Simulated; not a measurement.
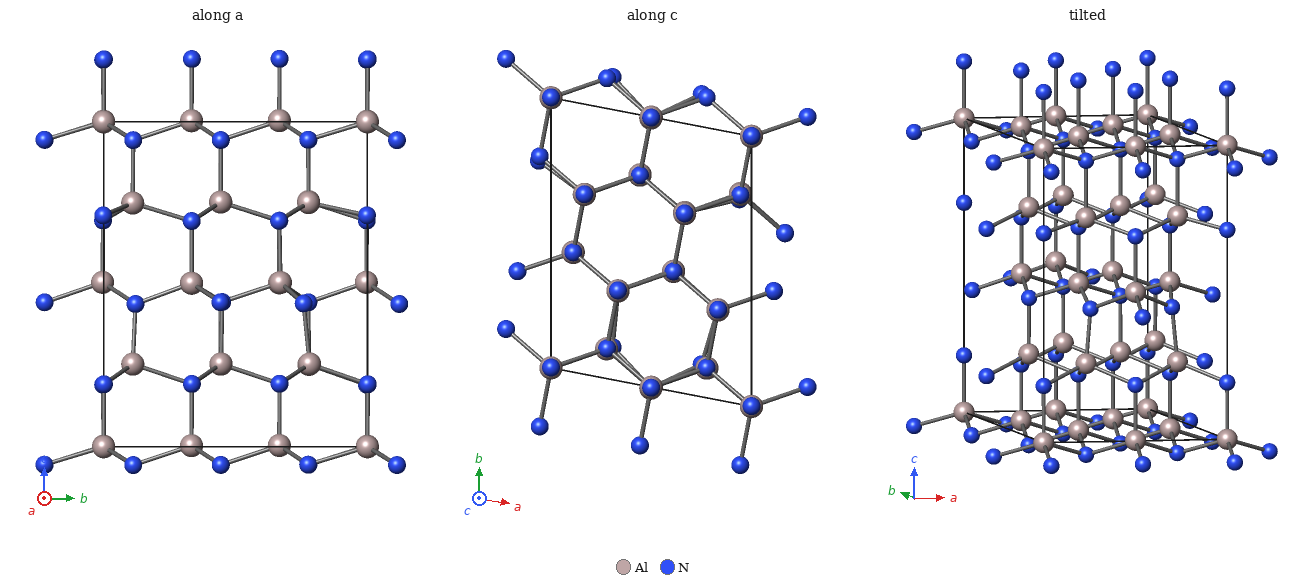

Structure drawing (ball-and-stick), viewed along the a axis, along the c axis and slightly off an axis. The wireframe shows the cell (the run's own, in a reduced setting). Some atoms of the next cells are drawn as well.

The composition is Al23N24.

What is the coordination of Al?

Answer. Four N in a distorted tetrahedral arrangement.

In how many dimensions do the bonds extend?

Answer. The bonds build a three-dimensional framework.

Origin of the cell: a structure as deposited in the Crystallography Open Database, repeated into a supercell with a point defect put in. The atoms were relaxed in a fixed cell with DFT, PBE, plane-wave PAW, scalar-relativistic.

Timing: the run behind this (47 atoms in its input) took 5.4 min (wall time) on 4 threads of Arm Neoverse V1, with a peak memory of 2.8 GiB. The host was shared, so the time is rough. The program was a development build.
